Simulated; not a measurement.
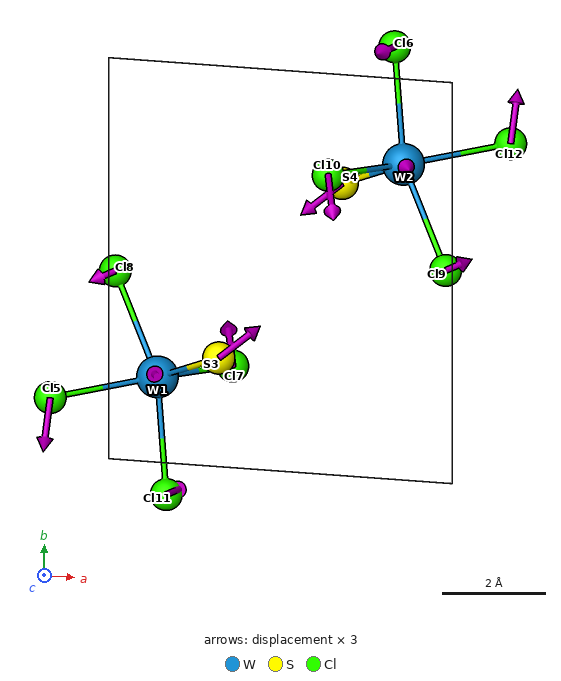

A relaxation of a crystal of WSCl4 (built on the database structure type). The starting structure is drawn; purple arrows show the displacements (the part carried along by the change of the cell is left out), 3 times their true length.

A ball-and-stick model of the cell of the calculation, seen along the c axis.

Theory: DFT, PBEsol, plane waves, PAW. Settings: plane-wave cutoff 420 eV; k-point mesh 4 × 4 × 4; occupations fermi dirac; smearing width 0.03 eV; no spin polarisation; cell and atoms relaxed; force threshold 0.01 eV/Å; at most 120 steps.

Question: What did the optimiser do to the structure, and how much energy did it gain?

Answer: The energy falls by 0.199 eV per cell of the calculation in 21 accepted moves (29 points after the start). The largest force component goes from 0.39 to 0.0048 eV/Å. Pressure: −1.31 GPa at the start and 0.00 GPa at the end. The line search rejected the trial steps at points 5, 13, 16, 20, 22, 24, 26 of the run. The SCF was repeated once at an unchanged geometry on a basis and grid sized afresh for the cell, which shifted the energy by 2.3 meV per cell of the calculation at most. The largest moves relative to the cell, 0.45 Å, are those of Cl7 and Cl10. Cl7 goes along [0 1 −1]. Largest moves by element: Cl 0.45 Å, S 0.36 Å, W 0.18 Å. Cell: a 6.709 → 6.121 Å (−8.8 %), b 7.947 → 7.995 Å (+0.6 %), c 8.072 → 7.330 Å (−9.2 %), α 101.2° → 103.5°, β 94.1° → 96.9°, γ 93.3° → 101.0°. Volume −19.7 %. Some distances before and after: W1–Cl11 2.310 → 2.346 Å, W1–Cl8 2.298 → 2.274 Å, W1–Cl5 2.302 → 2.283 Å, W1–S3 2.104 → 2.097 Å. Bond angles that change, for instance: Cl8–W1–Cl11 151.9° → 157.6°, Cl5–W1–Cl7 152.9° → 157.5°, S3–W1–Cl11 103.2° → 99.9°. The space group stays P-1 (No. 2). Cost: 4.1 min on 1 × NVIDIA H100 80GB HBM3 with 2 threads of AMD EPYC 7R13 Processor (Zen 3), on a shared host, peak memory 1.4 GiB.
